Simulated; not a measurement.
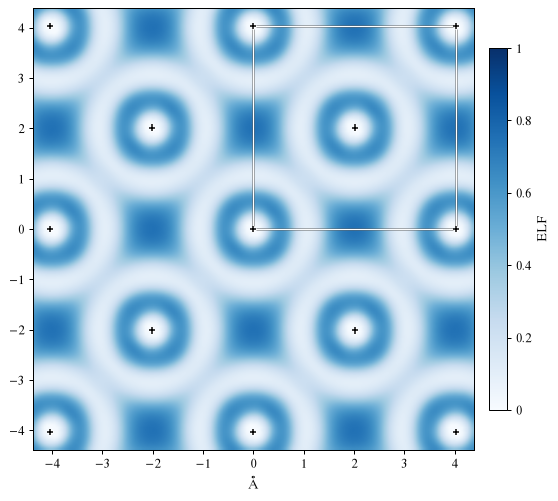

The ELF on a plane through atoms (crosses mark nuclei in the plane).

Theory: Kohn-Sham DFT of a periodic cell, PBEsol, built-in PAW.

Candidates:
A. Ca, a = 5.66 Å, b = 5.66 Å, c = 5.66 Å, α = 90.00°, β = 90.00°, γ = 90.00°. Space group Fm-3m.
B. Ti, a = 4.03 Å, b = 4.03 Å, c = 4.03 Å, α = 90.00°, β = 90.00°, γ = 90.00°. Space group Fm-3m.
C. InGaAs2, a = 4.28 Å, b = 4.28 Å, c = 6.04 Å, α = 90.00°, β = 90.00°, γ = 90.00°. Space group P-4m2; a structure from a database of computed crystals, not necessarily the ambient phase; computed pressure about −4 GPa in this cell.

Q: Which system is this?

A: Candidate B: Ti on the (010) plane of the conventional cell, which holds Ti. Ti–Ti (2.85 Å): the ELF is about 0.20 at the midpoint; no localised pair shows between them.

Time and hardware: 3 timed runs behind this (PBEsol single point) took 0.82 to 15 s of wall time each, on 1 to 2 threads of AMD EPYC 7571 or Intel Xeon at 2.3 GHz. The hosts were shared, so the times are rough. The program was a development build.
